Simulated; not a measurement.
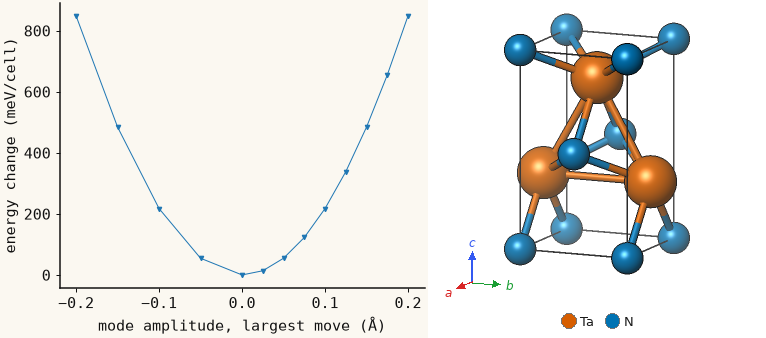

The picture above shows the energy change against mode amplitude for TaN, space group P-6m2 (No. 187). The cell is drawn beside the plot.

Structure:
```yaml
crystal:
  lattice:
    - [0.00000, 0.00000, 2.87073]
    - [2.92399, 0.00000, 0.00000]
    - [0.00000, 5.06450, 0.00000]
  atoms:
    - { symbol: Ta, position: [0.50000, 0.00000, 0.33333] }
    - { symbol: Ta, position: [0.50000, 0.50000, 0.83333] }
    - { symbol: N, position: [0.00000, 0.50000, 0.50000] }
    - { symbol: N, position: [0.00000, 0.00000, 0.00000] }
```

Displacement pattern for amplitude 1 (x, y, z for each atom, in the order of the cell):
```
atom     x     y      z
 Ta1  0.00  0.00   1.00
 Ta2  0.00  0.00  -1.00
  N3  0.00  0.00   0.37
  N4  0.00  0.00  -0.37
```

Computed with an electronic-structure code: a normal mode of the cell frozen into a crystal at growing amplitude, by plane-wave density functional theory with PAW datasets, free energies less that of the undisturbed cell, pressure positive in compression; scalar-relativistic. Level: PBEsol, no spin polarisation.

- wave cutoff: 420 eV
- k mesh: 20×20×12
- occupations: Gaussian
- smearing width: 0.15 eV
- k shift: (0, 0, 0) (mesh steps)
- start: relaxed

The points at mode amplitude −0.15, −0.05, 0.1 and 0.2 follow from computed ones by symmetry.

From this curve and the settings, what does the calculation give for the force along the mode and pressure at the same points?

The force along the mode falls from 8.2 eV/Å at mode amplitude −0.200 Å to −8.2 eV/Å at 0.200 Å, and changes sign near 0.000 Å. The pressure goes from 8.592 GPa at mode amplitude −0.200 Å to 8.592 GPa at 0.200 Å, not monotonically, with a low of 0.002 GPa at 0.000 Å.

| mode amplitude, largest move (Å) | force along the mode (eV/Å) | pressure (GPa) |
| --- | --- | --- |
| −0.200 | 8.2 | 8.592 |
| −0.150 | 6.3 | 4.898 |
| −0.100 | 4.3 | 2.198 |
| −0.050 | 2.2 | 0.554 |
| 0.000 | 0.0 | 0.002 |
| 0.025 | −1.1 | 0.140 |
| 0.050 | −2.2 | 0.554 |
| 0.075 | −3.3 | 1.241 |
| 0.100 | −4.3 | 2.198 |
| 0.125 | −5.3 | 3.419 |
| 0.150 | −6.3 | 4.898 |
| 0.175 | −7.3 | 6.625 |
| 0.200 | −8.2 | 8.592 |

Cost: 9 of the runs behind this (PBEsol single point; inputs of 4 atoms) needed 20 to 28 s of wall time each (median 21 s), on 2 threads of AMD EPYC 7R43 (Zen 3). Launch command: `dft run input.yaml --threads 2 --pin off --max-ram 5120MiB --backend cpu --events-out ev --progress --plain --runs-dir out`. The hosts were shared, and the program was a development build.
